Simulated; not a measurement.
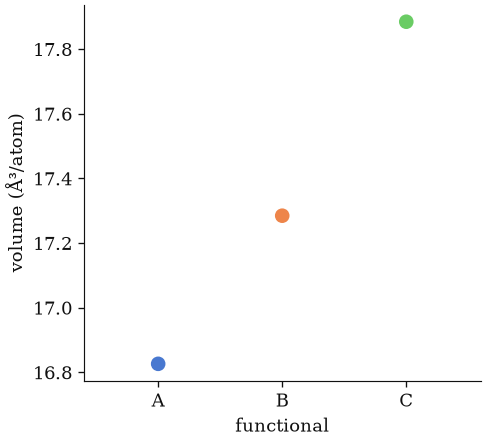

Plotted: volume by functional for ZrRh, space group Pm-3m (No. 221). The labels are replaced by letters. In alphabetical order the cases are: LDA; PBE; PBE+D3(BJ).

The cell holds 2 atoms.

Computed with an electronic-structure code: volume and cell lengths of one structure relaxed by several density functionals; plane waves with PAW datasets, Γ-centred k mesh. All runs: no spin polarisation.

```tsv
setting	value
occupations	Gaussian
smearing width	0.1 eV
```

The space group named is that of the starting cell.

Q: Which letter stands for which functional?

A: A: LDA (16.8 Å³/atom); B: PBE+D3(BJ) (17.3 Å³/atom); C: PBE (17.9 Å³/atom).

Time and hardware: 3 of the runs behind this (inputs of 2 atoms) took 22 to 23 s of wall time each, on one thread of Arm Neoverse V1. The hosts were shared, and the program was a development build.
